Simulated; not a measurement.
```
CELL_PARAMETERS angstrom
9.20000 0.00000 0.00000
-4.60000 7.96743 0.00000
0.00000 0.00000 10.88001
ATOMIC_POSITIONS crystal
Mo 0.15585 0.50522 0.05612
Mo 0.82252 0.83855 0.38946
Mo 0.48918 0.17189 0.72279
Mo 0.49478 0.65063 0.05612
Mo 0.16145 0.98396 0.38946
Mo 0.82811 0.31730 0.72279
Mo 0.34937 0.84415 0.05612
Mo 0.01604 0.17748 0.38946
Mo 0.68270 0.51082 0.72279
Mo 0.51082 0.82811 0.27721
Mo 0.17748 0.16145 0.61054
Mo 0.84415 0.49478 0.94388
Mo 0.17189 0.68270 0.27721
Mo 0.83855 0.01604 0.61054
Mo 0.50522 0.34937 0.94388
Mo 0.31730 0.48918 0.27721
Mo 0.98396 0.82252 0.61054
Mo 0.65063 0.15585 0.94388
S 0.00000 0.00000 0.21936
S 0.66667 0.33333 0.55269
S 0.33333 0.66667 0.88602
S 0.66667 0.33333 0.11398
S 0.33333 0.66667 0.44731
S 0.00000 0.00000 0.78064
S 0.30235 0.34920 0.08488
S 0.96902 0.68254 0.41821
S 0.63568 0.01587 0.75155
S 0.65080 0.95315 0.08488
S 0.31746 0.28648 0.41821
S 0.98413 0.61981 0.75155
S 0.04685 0.69765 0.08488
S 0.71352 0.03098 0.41821
S 0.38019 0.36432 0.75155
S 0.36432 0.98413 0.24845
S 0.03098 0.31746 0.58179
S 0.69765 0.65080 0.91512
S 0.01587 0.38019 0.24845
S 0.68254 0.71352 0.58179
S 0.34920 0.04685 0.91512
S 0.61981 0.63568 0.24845
S 0.28648 0.96902 0.58179
S 0.95315 0.30235 0.91512
```

Space group R-3; computed pressure about 2 GPa in this cell; computed without spin polarisation.

Level of theory: DFT, PBE, plane-wave PAW, default files, scalar-relativistic, frozen cores.

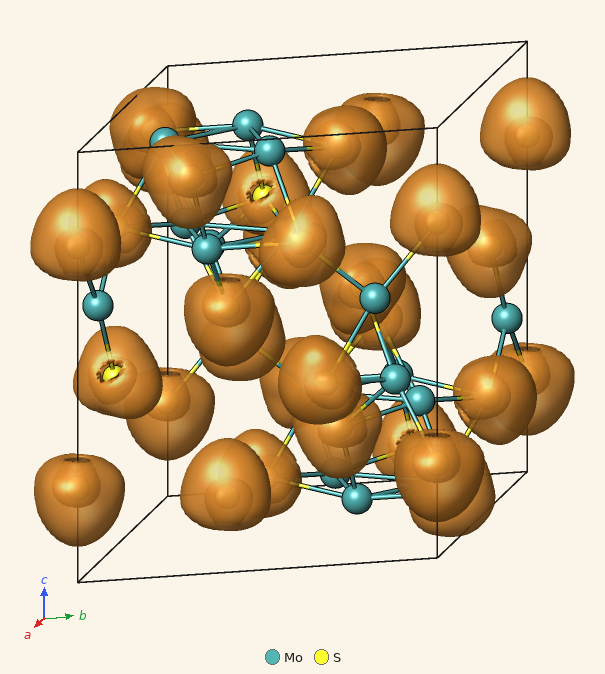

Mo$_{3}$S$_{4}$. Isosurface of the electron localisation function at 0.75 (orange), seen slightly off an axis. Only the valence region is drawn (cores and ρ < 0.01 e/Å³ removed). Sticks mark near contacts.

Core electrons are frozen (PAW), and the valence fields are smoothed inside the atomic spheres.

Describe the localisation domains.

Answer. The surface consists of 24 regions wrapped around S (the valence shell of each), counted in one cell of 42 atoms. Regions shared between cells count once. Along the contacts the grid gives the following. Mo–S (2.42 Å): the ELF peaks at about 0.85 in the valence shell of S, 0.8 Å from its nucleus, and is about 0.35 at the midpoint. Mo–Mo (2.71 Å): the ELF is about 0.40 at the midpoint.

Metal or insulator at this level of theory?

Answer. It has no gap at the Fermi level in this calculation; for some compounds with open d or f shells that is a failure of the functional, or of the magnetic order tried, and not a property.

Time and hardware: the run behind this (14 atoms in its input) needed 48 s of wall time on one thread of Intel Xeon 6975P-C (Granite Rapids), with a peak memory of 0.79 GiB. Launch command: `dft run input.yaml --threads 1 --pin off --max-ram 3072MiB --backend cpu --events-out ev --progress --plain --runs-dir out`. The host was shared with other jobs. The program was a development build.
